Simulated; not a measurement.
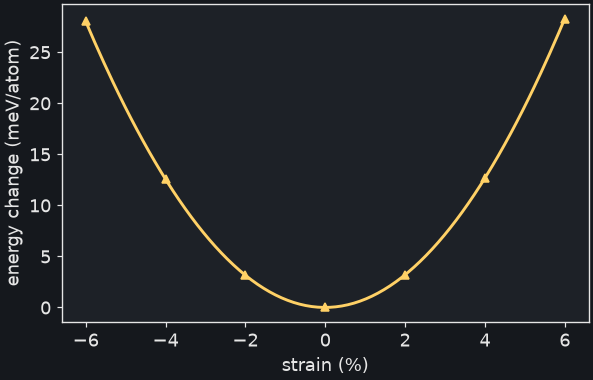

Plotted: energy change against strain.

Calculation: energy, stress and cell of a relaxed crystal along a series of strains, atoms and what the cell freedom names relaxed within the symmetry; stress is positive in compression; plane waves with PAW datasets, Γ-centred k mesh; energies extrapolated to zero smearing. Level: PBEsol, no spin polarisation.

For which of these solids was it computed?
A. Al, Fm-3m (No. 225), 16.2 Å³/atom, strain kind uniaxial c
B. TaN, P-6m2 (No. 187), 10.6 Å³/atom, strain kind shear ca
C. ZnO, P6_3mc (No. 186), 11.8 Å³/atom, strain kind clamped c
D. SnO₂, P4_2/mnm (No. 136), 12.2 Å³/atom, strain kind biaxial ab

C, ZnO: energy change from 0.00 meV/atom to 28.28 meV/atom. The others give: SnO₂, energy change from 0.00 meV/atom to 48.54 meV/atom; Al, energy change from 0.00 meV/atom to 7.75 meV/atom; TaN, energy change from 0.00 meV/atom to 67.65 meV/atom.

For Al, limits of the calculation: given cell holds a small stress on this mesh; stress is not monotonic along the series.

For SnO₂, limits of the calculation: a crossing between the sampled k points may be missed.

For ZnO, limits of the calculation: a crossing between the sampled k points may be missed.

Wall-clock times: PBEsol single point (4 runs, 2 to 6 atoms), 5.1 to 11 s each; PBEsol cell relaxation (12 runs, 2 to 6 atoms), 13 to 31 s each; PBEsol relaxation (11 runs, 2 to 4 atoms), 22 s to 2.1 min each. They ran on one thread of various Arm Neoverse and Intel Xeon processors. This isn't a like-for-like benchmark. The hosts were shared, so the times are rough. The program was a development build.
